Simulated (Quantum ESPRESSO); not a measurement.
Relaxation of cell and atoms of C (part 2 of 2)

The same run, continued: C (P1, 4 atoms in the cell); Kohn-Sham DFT of a periodic cell, BLYP with D3, PseudoDojo 0.4 SR PBE stringent, no spin polarisation (Quantum ESPRESSO 7.5); cutoff 1115.67 eV, 7×7×4 k-mesh, cold smearing of 0.2 eV. The structure derives from an entry of the Crystallography Open Database.

Geometry of the input (Å; fractional positions):
```
0.0000  -1.7834  -1.7834
-1.7834  0.0000  -1.7834
1.7834  1.7834  -3.5668
C  0.7613  0.7823  0.7486
C  0.1741  0.2853  0.2570
C  0.4177  0.3297  0.8970
C  0.8969  0.8527  0.3473
```

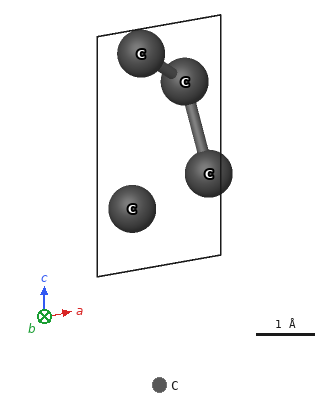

**Figure 1.** The structure as given in the input (ball-and-stick view of the cell of the calculation, set on other vectors, along the b axis). An atom can appear more than once, as a periodic image.

## What the program printed, continued
```
     c_bands:  1 eigenvalues not converged
     c_bands:  1 eigenvalues not converged
     c_bands:  1 eigenvalues not converged
     c_bands:  1 eigenvalues not converged
     c_bands:  1 eigenvalues not converged
     c_bands:  1 eigenvalues not converged
     c_bands:  1 eigenvalues not converged
     c_bands:  1 eigenvalues not converged
     c_bands:  1 eigenvalues not converged
     c_bands:  4 eigenvalues not converged
     c_bands:  1 eigenvalues not converged
     c_bands:  1 eigenvalues not converged
     c_bands:  2 eigenvalues not converged
     c_bands:  3 eigenvalues not converged
     c_bands:  2 eigenvalues not converged
     c_bands:  1 eigenvalues not converged
     c_bands:  1 eigenvalues not converged
     c_bands:  1 eigenvalues not converged
     c_bands:  1 eigenvalues not converged
     c_bands:  1 eigenvalues not converged
     c_bands:  1 eigenvalues not converged
     c_bands:  1 eigenvalues not converged
     c_bands:  2 eigenvalues not converged
     c_bands:  2 eigenvalues not converged
     c_bands:  2 eigenvalues not converged
     c_bands:  1 eigenvalues not converged
     c_bands:  1 eigenvalues not converged
     c_bands:  1 eigenvalues not converged
     c_bands:  1 eigenvalues not converged
     c_bands:  2 eigenvalues not converged
     c_bands:  2 eigenvalues not converged
     c_bands:  1 eigenvalues not converged
     c_bands:  1 eigenvalues not converged
     c_bands:  1 eigenvalues not converged
     c_bands:  1 eigenvalues not converged
     c_bands:  2 eigenvalues not converged
     c_bands:  2 eigenvalues not converged
     c_bands:  3 eigenvalues not converged
     c_bands:  1 eigenvalues not converged
     c_bands:  2 eigenvalues not converged
     c_bands:  3 eigenvalues not converged
     c_bands:  2 eigenvalues not converged
     c_bands:  3 eigenvalues not converged
     c_bands:  3 eigenvalues not converged
     c_bands:  4 eigenvalues not converged
     c_bands:  3 eigenvalues not converged
     c_bands:  2 eigenvalues not converged
     c_bands:  1 eigenvalues not converged
     c_bands:  3 eigenvalues not converged
     c_bands:  3 eigenvalues not converged
     c_bands:  2 eigenvalues not converged
     c_bands:  2 eigenvalues not converged
     c_bands:  4 eigenvalues not converged
     c_bands:  4 eigenvalues not converged
     c_bands:  1 eigenvalues not converged
     c_bands:  3 eigenvalues not converged
     c_bands:  5 eigenvalues not converged
     c_bands:  3 eigenvalues not converged
     c_bands:  3 eigenvalues not converged
     c_bands:  2 eigenvalues not converged
     c_bands:  3 eigenvalues not converged
     c_bands:  1 eigenvalues not converged
     c_bands:  2 eigenvalues not converged
     c_bands:  4 eigenvalues not converged
     c_bands:  1 eigenvalues not converged
     c_bands:  1 eigenvalues not converged
     c_bands:  1 eigenvalues not converged
     c_bands:  3 eigenvalues not converged
     c_bands:  2 eigenvalues not converged
     c_bands:  1 eigenvalues not converged
     c_bands:  1 eigenvalues not converged
     c_bands:  1 eigenvalues not converged
     c_bands:  1 eigenvalues not converged
     c_bands:  1 eigenvalues not converged
     c_bands:  1 eigenvalues not converged
     c_bands:  1 eigenvalues not converged
     c_bands:  1 eigenvalues not converged
     c_bands:  1 eigenvalues not converged
     c_bands:  2 eigenvalues not converged
     c_bands:  1 eigenvalues not converged
     ethr =  1.00E-06,  avg # of iterations = 19.9

     total energy              =     -47.87456847 Ry
     estimated scf accuracy    <       0.03965126 Ry

[... 63 further cycles ...]
     iteration #  4     ecut=    82.00 Ry     beta= 0.50
     Davidson diagonalization with overlap
     ethr =  3.93E-13,  avg # of iterations =  2.1

     End of self-consistent calculation

     Number of k-points >= 100: set verbosity='high' to print the bands.

     the Fermi energy is    15.6139 ev

!    total energy              =     -47.94104714 Ry
     estimated scf accuracy    <          7.2E-12 Ry
     smearing contrib. (-TS)   =       0.00000000 Ry
     internal energy E=F+TS    =     -47.94104714 Ry

     The total energy is F=E-TS. E is the sum of the following terms:
     one-electron contribution =      15.78668928 Ry
     hartree contribution      =       4.04721199 Ry
     xc contribution           =     -17.06326624 Ry
     ewald contribution        =     -50.66301391 Ry
     DFT-D3 Dispersion         =      -0.04866826 Ry

     convergence has been achieved in   4 iterations

     Forces acting on atoms (cartesian axes, Ry/au):

     atom    1 type  1   force =    -0.00000493   -0.00002244    0.00006090
     atom    2 type  1   force =     0.00001202    0.00002386    0.00000203
     atom    3 type  1   force =     0.00000845    0.00002603   -0.00005369
     atom    4 type  1   force =    -0.00001554   -0.00002744   -0.00000924

     Total force =     0.000098     Total SCF correction =     0.000002

     Computing stress (Cartesian axis) and pressure

          total   stress  (Ry/bohr**3)                   (kbar)     P=        0.02
  -0.00000016  -0.00000025  -0.00000085           -0.02       -0.04       -0.12
  -0.00000025   0.00000084  -0.00000068           -0.04        0.12       -0.10
  -0.00000085  -0.00000068  -0.00000034           -0.12       -0.10       -0.05

     Energy error            =      6.3E-08 Ry
     Gradient error          =      6.1E-05 Ry/Bohr
     Cell gradient error     =      1.2E-01 kbar

     bfgs converged in  11 scf cycles and   9 bfgs steps
     (criteria: energy <  1.0E-05 Ry, force <  4.0E-04 Ry/Bohr, cell <  3.0E-01 kbar)

     End of BFGS Geometry Optimization

     Final enthalpy           =     -47.9410471369 Ry

     File ./tmp/pwscf.bfgs deleted, as requested
Begin final coordinates
     new unit-cell volume =    157.55382 a.u.^3 (    23.34707 Ang^3 )
     density =      3.41709 g/cm^3

CELL_PARAMETERS (bohr)
   0.000200222  -3.402830819  -3.402340325
  -3.402762613  -0.000717490  -3.402479116
   3.401305323   3.401801336  -6.805012957

ATOMIC_POSITIONS (bohr)
C               -0.0009341693       -0.0012871051      -10.2074379620
C               -0.0003048907       -0.0004379745       -3.4024585954
C                1.7001595235        1.7002102302       -8.5061551780
C               -1.7017488991       -1.7024158746       -8.5060710921
End final coordinates

     Final scf calculation at the relaxed structure.
     The G-vectors are recalculated for the final unit cell
     Results may differ from those at the preceding step.

     G-vector sticks info
     --------------------
     sticks:   dense  smooth     PW     G-vecs:    dense   smooth      PW
     Sum         517     517    163                15713    15713    2917

     Using Slab Decomposition

     bravais-lattice index     =            0
     lattice parameter (alat)  =       4.7661  a.u.
     unit-cell volume          =     157.5538 (a.u.)^3
     number of atoms/cell      =            4
     number of atomic types    =            1
     number of electrons       =        16.00
     number of Kohn-Sham states=           14
     kinetic-energy cutoff     =      82.0000  Ry
     charge density cutoff     =     328.0000  Ry
     scf convergence threshold =      8.0E-12
     mixing beta               =       0.5000
     number of iterations used =            8  plain     mixing
     press convergence thresh. =      3.0E-01
     Exchange-correlation= BLYP
                           (   1   3   1   3   0   0   0)

     celldm(1)=   4.766094  celldm(2)=   0.000000  celldm(3)=   0.000000
     celldm(4)=   0.000000  celldm(5)=   0.000000  celldm(6)=   0.000000

     crystal axes: (cart. coord. in units of alat)
               a(1) = (   0.000042  -0.713966  -0.713863 )
               a(2) = (  -0.713952  -0.000151  -0.713893 )
               a(3) = (   0.713646   0.713750  -1.427797 )

     reciprocal axes: (cart. coord. in units 2 pi/alat)
               b(1) = (  0.350285 -1.050564 -0.350092 )
               b(2) = ( -1.050615  0.350031 -0.350143 )
               b(3) = (  0.350169  0.350242 -0.350272 )

     PseudoPot. # 1 for C  read from file:
     C.upf
     Pseudo is Norm-conserving + core correction, Zval =  4.0
     Generated using ONCVPSP code by D. R. Hamann
     Using radial grid of 1248 points,  4 beta functions with:
                l(1) =   0
                l(2) =   0
                l(3) =   1
                l(4) =   1

     atomic species   valence    mass     pseudopotential
     C                 4.00    12.01100     C ( 1.00)

     No symmetry found

   Cartesian axes

     site n.     atom                  positions (alat units)
         1        C      tau(   1) = (  -0.0001960  -0.0002701  -2.1416777  )
         2        C      tau(   2) = (  -0.0000640  -0.0000919  -0.7138882  )
         3        C      tau(   3) = (   0.3567197   0.3567303  -1.7847224  )
         4        C      tau(   4) = (  -0.3570531  -0.3571931  -1.7847048  )

     --------------------------------------------
     DFT-D3 Dispersion Correction (3-body terms):
     --------------------------------------------
       Reference C6 values for interpolation:

         atom   Coordination number   C6
         C          0.000            98.23
         C          0.987            86.49
         C          1.998            58.72
         C          2.999            51.56
         C          3.984            36.41

       Values used:

         atom   Coordination number  R0_AB[au]  C6      C8
         C          4.420            2.750     36.42   1053.39
         C          4.420            2.750     36.42   1053.39
         C          4.420            2.750     36.42   1053.39
         C          4.420            2.750     36.42   1053.39

         Molecular C6 ( Ry / a.u.^6 ) =       582.76

     number of k points=   255  Marzari-Vanderbilt smearing, width (Ry)=  0.0147

     Number of k-points >= 100: set verbosity='high' to print them.

     Dense  grid:    15713 G-vectors     FFT dimensions: (  27,  27,  50)

     Initial potential from superposition of free atoms

     starting charge      15.9998, renormalised to      16.0000
     Starting wfcs are   16 randomized atomic wfcs

     Self-consistent Calculation

     iteration #  1     ecut=    82.00 Ry     beta= 0.50
     Davidson diagonalization with overlap
     c_bands:  1 eigenvalues not converged
     c_bands:  1 eigenvalues not converged
     c_bands:  1 eigenvalues not converged
     c_bands:  1 eigenvalues not converged
     c_bands:  1 eigenvalues not converged
     c_bands:  1 eigenvalues not converged
     c_bands:  1 eigenvalues not converged
     c_bands:  1 eigenvalues not converged
     c_bands:  1 eigenvalues not converged
     c_bands:  3 eigenvalues not converged
     c_bands:  1 eigenvalues not converged
     c_bands:  1 eigenvalues not converged
     c_bands:  1 eigenvalues not converged
     c_bands:  2 eigenvalues not converged
     c_bands:  1 eigenvalues not converged
     c_bands:  1 eigenvalues not converged
     c_bands:  2 eigenvalues not converged
     c_bands:  1 eigenvalues not converged
     c_bands:  4 eigenvalues not converged
     c_bands:  2 eigenvalues not converged
     c_bands:  1 eigenvalues not converged
     c_bands:  4 eigenvalues not converged
     c_bands:  4 eigenvalues not converged
     c_bands:  1 eigenvalues not converged
     c_bands:  1 eigenvalues not converged
     c_bands:  2 eigenvalues not converged
     c_bands:  2 eigenvalues not converged
     c_bands:  2 eigenvalues not converged
     c_bands:  2 eigenvalues not converged
     c_bands:  1 eigenvalues not converged
     c_bands:  1 eigenvalues not converged
     c_bands:  1 eigenvalues not converged
     c_bands:  1 eigenvalues not converged
     c_bands:  1 eigenvalues not converged
     c_bands:  1 eigenvalues not converged
     c_bands:  1 eigenvalues not converged
     c_bands:  1 eigenvalues not converged
     c_bands:  1 eigenvalues not converged
     c_bands:  1 eigenvalues not converged
     c_bands:  1 eigenvalues not converged
     c_bands:  1 eigenvalues not converged
     c_bands:  1 eigenvalues not converged
     c_bands:  1 eigenvalues not converged
     c_bands:  1 eigenvalues not converged
     c_bands:  2 eigenvalues not converged
     c_bands:  1 eigenvalues not converged
     c_bands:  3 eigenvalues not converged
     c_bands:  3 eigenvalues not converged
     c_bands:  1 eigenvalues not converged
     c_bands:  1 eigenvalues not converged
     c_bands:  1 eigenvalues not converged
     c_bands:  2 eigenvalues not converged
     c_bands:  1 eigenvalues not converged
     c_bands:  1 eigenvalues not converged
     c_bands:  1 eigenvalues not converged
     c_bands:  1 eigenvalues not converged
     c_bands:  1 eigenvalues not converged
     c_bands:  1 eigenvalues not converged
     c_bands:  1 eigenvalues not converged
     c_bands:  1 eigenvalues not converged
     c_bands:  1 eigenvalues not converged
     c_bands:  3 eigenvalues not converged
     c_bands:  1 eigenvalues not converged
     c_bands:  3 eigenvalues not converged
     c_bands:  1 eigenvalues not converged
     c_bands:  1 eigenvalues not converged
     c_bands:  1 eigenvalues not converged
     c_bands:  1 eigenvalues not converged
     c_bands:  1 eigenvalues not converged
     c_bands:  1 eigenvalues not converged
     c_bands:  1 eigenvalues not converged
     c_bands:  1 eigenvalues not converged
     c_bands:  1 eigenvalues not converged
     c_bands:  1 eigenvalues not converged
     c_bands:  1 eigenvalues not converged
     c_bands:  1 eigenvalues not converged
     c_bands:  2 eigenvalues not converged
     c_bands:  1 eigenvalues not converged
     c_bands:  2 eigenvalues not converged
     c_bands:  2 eigenvalues not converged
     c_bands:  1 eigenvalues not converged
     c_bands:  1 eigenvalues not converged
     c_bands:  1 eigenvalues not converged
     c_bands:  1 eigenvalues not converged
     c_bands:  1 eigenvalues not converged
     c_bands:  1 eigenvalues not converged
     c_bands:  1 eigenvalues not converged
     c_bands:  1 eigenvalues not converged
     c_bands:  3 eigenvalues not converged
     c_bands:  3 eigenvalues not converged
     c_bands:  1 eigenvalues not converged
     c_bands:  3 eigenvalues not converged
     c_bands:  1 eigenvalues not converged
     c_bands:  1 eigenvalues not converged
     c_bands:  2 eigenvalues not converged
     c_bands:  3 eigenvalues not converged
     c_bands:  3 eigenvalues not converged
     c_bands:  2 eigenvalues not converged
     c_bands:  2 eigenvalues not converged
     c_bands:  2 eigenvalues not converged
     c_bands:  2 eigenvalues not converged
     c_bands:  1 eigenvalues not converged
     c_bands:  1 eigenvalues not converged
     c_bands:  1 eigenvalues not converged
     c_bands:  2 eigenvalues not converged
     c_bands:  1 eigenvalues not converged
     c_bands:  1 eigenvalues not converged
     c_bands:  4 eigenvalues not converged
     c_bands:  4 eigenvalues not converged
     c_bands:  1 eigenvalues not converged
     c_bands:  1 eigenvalues not converged
     c_bands:  3 eigenvalues not converged
     c_bands:  2 eigenvalues not converged
     c_bands:  2 eigenvalues not converged
     ethr =  1.00E-06,  avg # of iterations = 17.5

     total energy              =     -47.94022971 Ry
     estimated scf accuracy    <       0.25627807 Ry

     iteration #  2     ecut=    82.00 Ry     beta= 0.50
     Davidson diagonalization with overlap
     ethr =  1.60E-03,  avg # of iterations =  1.0

     total energy              =     -47.93674232 Ry
     estimated scf accuracy    <       0.03692800 Ry

     iteration #  3     ecut=    82.00 Ry     beta= 0.50
     Davidson diagonalization with overlap
     ethr =  2.31E-04,  avg # of iterations =  2.0

     total energy              =     -47.94106407 Ry
     estimated scf accuracy    <       0.00058009 Ry

     iteration #  4     ecut=    82.00 Ry     beta= 0.50
     Davidson diagonalization with overlap
     ethr =  3.63E-06,  avg # of iterations =  5.8

     total energy              =     -47.94112565 Ry
     estimated scf accuracy    <       0.00004431 Ry

     iteration #  5     ecut=    82.00 Ry     beta= 0.50
     Davidson diagonalization with overlap
     ethr =  2.77E-07,  avg # of iterations =  1.9

     total energy              =     -47.94113080 Ry
     estimated scf accuracy    <       0.00000008 Ry

     iteration #  6     ecut=    82.00 Ry     beta= 0.50
     Davidson diagonalization with overlap
     ethr =  4.71E-10,  avg # of iterations =  5.0

     total energy              =     -47.94113109 Ry
     estimated scf accuracy    <       0.00000009 Ry

     iteration #  7     ecut=    82.00 Ry     beta= 0.50
     Davidson diagonalization with overlap
     ethr =  4.71E-10,  avg # of iterations =  2.0

     total energy              =     -47.94113110 Ry
     estimated scf accuracy    <          1.4E-09 Ry

     iteration #  8     ecut=    82.00 Ry     beta= 0.50
     Davidson diagonalization with overlap
     ethr =  8.64E-12,  avg # of iterations =  2.2

     total energy              =     -47.94113110 Ry
     estimated scf accuracy    <          2.3E-11 Ry

     iteration #  9     ecut=    82.00 Ry     beta= 0.50
     Davidson diagonalization with overlap
     ethr =  1.41E-13,  avg # of iterations =  3.8

     End of self-consistent calculation

     Number of k-points >= 100: set verbosity='high' to print the bands.

     the Fermi energy is    15.8923 ev

!    total energy              =     -47.94113110 Ry
     estimated scf accuracy    <          1.9E-12 Ry
     smearing contrib. (-TS)   =      -0.00000000 Ry
     internal energy E=F+TS    =     -47.94113110 Ry

     The total energy is F=E-TS. E is the sum of the following terms:
     one-electron contribution =      15.78661515 Ry
     hartree contribution      =       4.04725531 Ry
     xc contribution           =     -17.06331940 Ry
     ewald contribution        =     -50.66301391 Ry
     DFT-D3 Dispersion         =      -0.04866826 Ry

     convergence has been achieved in   9 iterations

     Forces acting on atoms (cartesian axes, Ry/au):

     atom    1 type  1   force =    -0.00000397   -0.00002152    0.00005952
     atom    2 type  1   force =     0.00001245    0.00002486    0.00000113
     atom    3 type  1   force =     0.00000764    0.00002494   -0.00005263
     atom    4 type  1   force =    -0.00001612   -0.00002829   -0.00000803

     Total force =     0.000097     Total SCF correction =     0.000001

     Computing stress (Cartesian axis) and pressure

          total   stress  (Ry/bohr**3)                   (kbar)     P=        0.90
   0.00000584  -0.00000032  -0.00000077            0.86       -0.05       -0.11
  -0.00000032   0.00000683  -0.00000060           -0.05        1.00       -0.09
  -0.00000077  -0.00000060   0.00000566           -0.11       -0.09        0.83

=------------------------------------------------------------------------------=
   JOB DONE.
=------------------------------------------------------------------------------=
```

## Key numbers

| quantity | value |
| --- | --- |
| outcome | converged |
| space group (tolerance 0.01 Å) | P1 (1) → Fd-3m (227) |
| electrons treated | 16 |
| free energy | −652.2723 eV |
| Fermi energy | 15.892 eV |
| gap on the k-point mesh | 4.53 eV |
| pressure | 0.09 GPa |
| final volume | 23.35 Å³ |
| largest force (length of the vector) at the end | 0.002 eV/Å |
| final cell | a = 2.546 Å, b = 2.546 Å, c = 4.410 Å, α = 73.22°, β = 73.22°, γ = 60.00° |
| hardware | 1 thread of Intel Xeon @ 2.50GHz (Skylake/Cascade Lake), 16 GiB of memory available, shared host |
| wall time | 19 min |
| peak memory | 0.15 GiB |

## Remarks

Further notes kept with the run: potentials made for another functional. Points of doubt noted for this run: potentials made for another functional.
